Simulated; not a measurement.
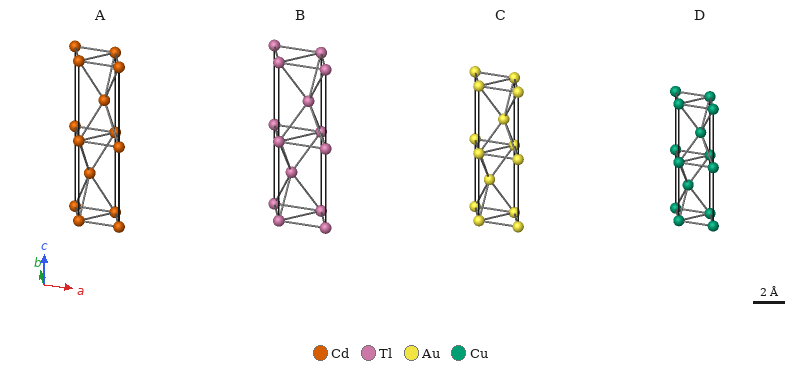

One structure type (space group P6_3/mmc for the parent) with different elements on its sites, each relaxed in cell and atoms to zero pressure (within 0.1 GPa). The picture is a ball-and-stick view of the cell of the calculation, seen from a free direction.

All numbers below come from an electronic-structure code, DFT PBEsol, scalar-relativistic, plane waves, PAW. Settings: plane-wave cutoff 420 eV; occupations gaussian; smearing width 0.1 eV; no spin polarisation. The k-mesh is chosen for each cell (18×18×4, 12×12×4, 18×18×6).

> Give the formulas, and rank the crystals by volume per atom, smallest first.

D = Cu (11.3 Å³), C = Au (17.0 Å³), A = Cd (21.1 Å³), B = Tl (28.4 Å³).

Timing: 4 of the runs behind this (PBEsol cell relaxation; inputs of 4 atoms) needed 33 s to 1.8 min of wall time each, on one thread of Arm Neoverse V1. The hosts were shared, and the program was a development build.
